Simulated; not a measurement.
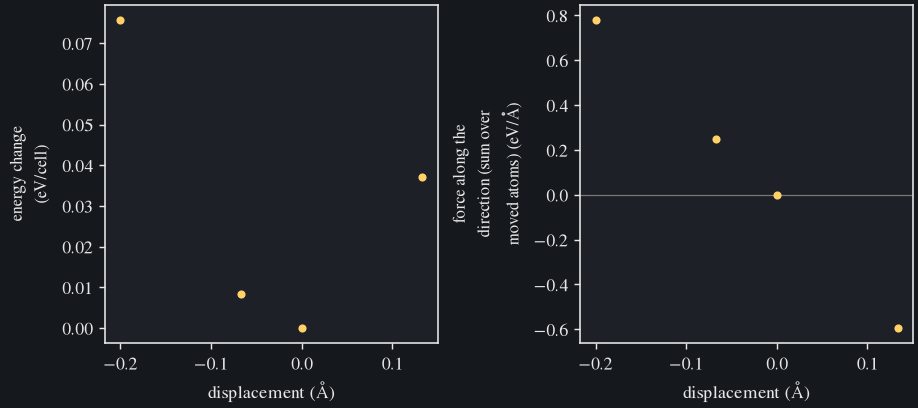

**Figure.** Energy change and force along the direction (sum over moved atoms) against displacement for PtPb, space group P6_3/mmc (No. 194).

The energy rises on both sides of the starting structure, which is therefore the lowest of these points. The energy change is 0.0757 eV/cell at displacement −0.2000 Å and 0.0372 eV/cell at 0.1333 Å; the lowest computed point is at displacement 0.0000 Å (0.0000 eV/cell), and no other minimum shows. The force along the direction (sum over moved atoms) falls from 0.78 eV/Å at displacement −0.2000 Å to −0.59 eV/Å at 0.1333 Å, and changes sign near 0.00 Å.

How it was computed, with an electronic-structure code: one atom of a crystal moved along a line, all else fixed, by plane-wave density functional theory with PAW datasets, free energies less that of the undisturbed cell; scalar-relativistic. Level: PBEsol, no spin polarisation.

- wave cutoff: 420 eV
- k mesh: 12×12×8
- occupations: Gaussian
- smearing width: 0.15 eV
- k shift: (0, 0, 0) (mesh steps)
- start: relaxed
- moved atom: 1
- direction: (0, −0.7655, −0.6434) (Cartesian unit vector)

The given structure:
```
CELL_PARAMETERS angstrom
3.74313 0.00000 0.00000
-1.87157 3.24165 0.00000
0.00000 0.00000 7.26614
ATOMIC_POSITIONS crystal
Pt 0.33333 0.66667 0.25000
Pt 0.66667 0.33333 0.75000
Pb 0.00000 0.00000 0.00000
Pb 0.00000 0.00000 0.50000
```

Time and hardware: 4 of the runs behind this (PBEsol single point; inputs of 4 atoms) needed 19 to 78 s of wall time each, on one thread of Arm Neoverse V2. Launch command: `dft run input.yaml --threads 1 --pin off --max-ram 2560MiB --backend cpu --events-out ev --progress --plain --runs-dir out`. The hosts were shared, so the times are rough. The program was a development build.
